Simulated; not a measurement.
## Energy of NiSi along a shift of atoms along one path

System: NiSi (4 atoms in the cell).
Method: DFT PBEsol, scalar-relativistic, plane waves, PAW, no spin polarisation.

The 7 runs differ only in the geometry, by a shift of atoms along one path in a fixed cell. The shift s is measured from run 4: Si1 moves along the Cartesian direction (0.00, 1.00, 0.00). The structure derives from an entry of the Crystallography Open Database.

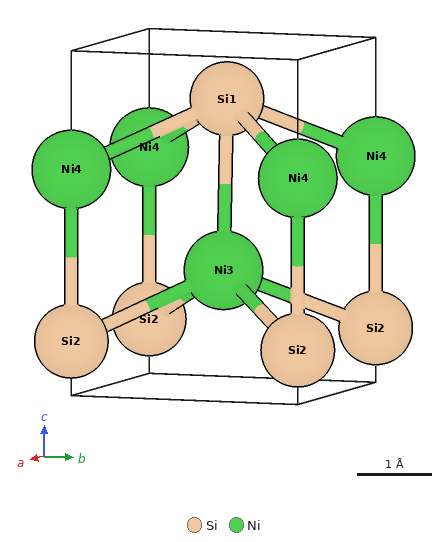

Figure 1. The structure of run 4 (ball-and-stick view of the cell of the calculation, seen slightly off an axis; atoms are numbered from 1 in the order of the input). An atom can appear more than once, as a periodic image.

**Input of run 4**
```yaml
crystal:
  lattice:
    - [3.02662, 0.0, 0.0]
    - [0.0, 3.2735, 0.0]
    - [0.0, 0.0, 4.69776]
  atoms:
    - { symbol: Si, position: [0.5, 0.5152741714, 0.8423] }
    - { symbol: Si, position: [0.0, 0.0, 0.1577] }
    - { symbol: Ni, position: [0.5, 0.5, 0.34422] }
    - { symbol: Ni, position: [0.0, 0.0, 0.65578] }
basis:
  ecutwfc: 420
kpoints:
  mp_grid: { grid: [16, 14, 10] }
hamiltonian:
  xc: pbesol
scf:
  occupations: { method: gaussian, width: 0.15 }
output:
  forces: true
  stress: true
  eigenvalues: true
```

Command:
```bash
dft run input.yaml --threads 4 --pin off --max-ram 9216MiB --backend cpu --events-out ev --progress --plain --runs-dir out
```

Lattice vectors (Å) and fractional positions of run 4:
```
   3.026620    0.000000    0.000000
   0.000000    3.273500    0.000000
   0.000000    0.000000    4.697760
Si  0.500000  0.515274  0.842300
Si  0.000000  0.000000  0.157700
Ni  0.500000  0.500000  0.344220
Ni  0.000000  0.000000  0.655780
```

Run 5 differs from it as follows:
```diff
-    - { symbol: Si, position: [0.5, 0.5152741714, 0.8423] }
+    - { symbol: Si, position: [0.5, 0.5229112571, 0.8423] }
```

**Results, with one run withheld**

| run | shift s of Si1 (Å) | free energy per atom, from the lowest run given (meV) | pressure (GPa) | force along the path (eV/Å) |
| --- | --- | --- | --- | --- |
| 1 | −0.2500 | 32.53 | −3.42 | 1.337 |
| 2 | −0.1500 | 7.67 | −4.72 | 0.657 |
| 3 | −0.0250 | 0.00 | −5.12 | −0.163 |
| 4 | 0.0000 | 1.53 | −5.04 | −0.327 |
| 5 | 0.0250 | ? | ? | ? |
| 6 | 0.1000 | 17.98 | −4.18 | −0.993 |
| 7 | 0.1250 | 24.72 | −3.82 | −1.164 |

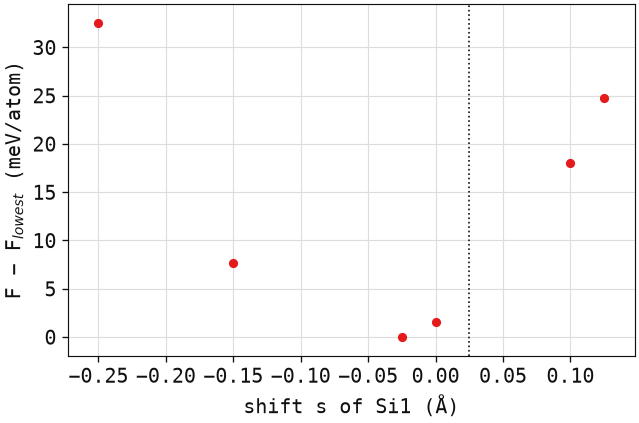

Figure 2. Free energy per atom of the runs given; the dotted line marks run 5.

Estimate the energy of run 5 from the others.

A cubic polynomial in the coordinate, fitted to the 6 runs given, misses them by at most 0.04 meV per atom. With x = s + 0.0333, it reads F = −0.31092 + 27.947 x + 824.24 x² − 18.505 x³ (meV per atom). At run 5 it gives 4.12 meV per atom, and the run itself gives 4.09. The slope of the fit gives a force −dF/ds of −0.495 eV/Å along the path (summed over the atoms that move), and the printed forces give −0.491 eV/Å. The fit has its minimum at s = −0.0502 Å.

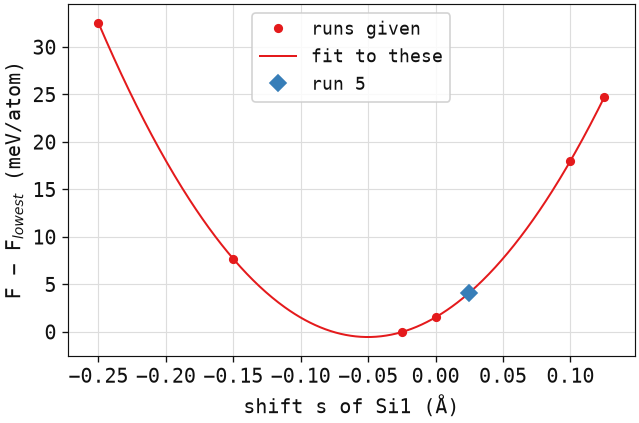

Figure 3. The fit and the withheld run.

**Output, shortened to warnings, some set-up lines, iterations and results (run 5)**
```
Basis set: ecut = 420 eV, 915 PW (Γ), exchange–correlation on 48×48×64 points (8 copies of the dense FFT grid, shifted against one another)
Symmetry: 2 space group operations
k-points: 648 of 2240 (time reversal used)
Initial density: superposition of atomic densities (neutral atoms: chi_scale 0, normalization atom), corrected by the library's trained network
[...]
SCF iter   1: F=—  HF=-12855.091715 eV  |F-HF|=—  |Δ(HF+E_count)|=         —  Δρ=1.63e-2  dr2=6.48e-2  ethr=1.77e-3  ⟨swp⟩=5.1  Hψ=72941  notcnv=0
SCF iter   2: F=—  HF=-12855.081000 eV  |F-HF|=—  |Δ(HF+E_count)|=   1.07e-2  Δρ=3.80e-3  dr2=4.54e-3  ethr=1.47e-4  ⟨swp⟩=2.9  Hψ=37455  notcnv=0  defer=41
SCF iter   3: F=—  HF=-12855.080071 eV  |F-HF|=—  |Δ(HF+E_count)|=   9.29e-4  Δρ=1.29e-3  dr2=9.17e-4  ethr=1.03e-5  ⟨swp⟩=1.1  Hψ=17372  notcnv=0  defer=41
SCF iter   4: F=—  HF=-12855.079798 eV  |F-HF|=—  |Δ(HF+E_count)|=   2.73e-4  Δρ=3.80e-4  dr2=8.66e-5  ethr=2.08e-6  ⟨swp⟩=2.1  Hψ=24426  notcnv=0  defer=41
SCF iter   5: F=—  HF=-12855.079807 eV  |F-HF|=—  |Δ(HF+E_count)|=   9.63e-6  Δρ=7.49e-5  dr2=5.13e-6  ethr=1.97e-7  ⟨swp⟩=2.5  Hψ=26329  notcnv=0  defer=41
SCF iter   6: F=—  HF=-12855.079807 eV  |F-HF|=—  |Δ(HF+E_count)|=   5.96e-7  Δρ=2.14e-5  dr2=2.01e-7  ethr=1.17e-8  ⟨swp⟩=2.3  Hψ=25943  notcnv=0  defer=41
SCF iter   7: F=-12855.079807 eV  HF=-12855.079807 eV  |F-HF|=6.22e-9  |Δ(HF+E_count)|=  1.62e-10  Δρ=6.98e-6  dr2=1.93e-8  ethr=2.27e-10  ⟨swp⟩=6.8  Hψ=72979  notcnv=0
SCF 1 converged in 7 iterations: F = -12855.079807 eV  dr2 = 1.93e-8
SCF converged after 7 iterations
Free energy (F): -12855.079807 eV
Harris-Foulkes:  -12855.079807 eV  (|F-HF|=6.22e-9)
Internal energy: -12855.067552 eV  (E = F + TS)
E sigma→0 (E₀):  -12855.073680 eV
Entropy (-TS):   -0.012255 eV (-3.064 meV/atom)
Fermi energy:    15.594981 eV
--- Per-component energies (eV) ---
  E_band       = -614.656398
  E_kinetic    = 657.504618
  E_local      = -8954.311548  (includes V_loc(G=0)·N_el)
  E_nonlocal   = 1323.569339
  E_hartree    = 3866.969492
  E_xc         = -283.350774
  E_vxc        = -318.998211  (∫ρ·V_xc dr)
  E_paw        = -4189.798155  (= ΣΔE_a)
  E_vpaw       = -1056.353460  (= ΣTr[D̂ρ^β])
  E_aug_tail   = 0.001093  (compensation charges beyond the density's cutoff)
  E_ewald      = -5276.109315
  E_core_change = 0.457699  (= ΣΔE_core)
  E_smearing   = -0.012255  (= −TS)
  E_closure    = 0.000000  (closes the sum)
  Σ components = -12855.079807   (vs F -12855.079807, Δ=0.00e0)
--- Forces (eV/Å), atoms counted from 1 ---
  atom   1  Si    -0.00000000    -0.49127643    -0.00777729
  atom   2  Si     0.00000000     0.15414055     0.03652503
  atom   3  Ni     0.00000000     0.04669302    -0.11906835
  atom   4  Ni     0.00000000     0.29044733     0.09031356
  max |Σ_I F_I| component: 7.04e-6 eV/Å
--- Stress (GPa, compression-positive) ---
       -4.748049       0.000000       0.000000
        0.000000      -4.709471       0.054897
        0.000000       0.054898      -5.258764
  P = ⅓ Tr σ = -4.9054 GPa (-49.054 kbar)
```

Notes: The run has no spin polarisation, so a magnetic state may lie lower.

Cost: 7 timed runs behind this (PBEsol single point; inputs of 4 atoms) took 14 to 18 s of wall time each (median 14 s), on 4 threads of Arm Neoverse V2. The hosts were shared, so the times are rough. The program was a development build.
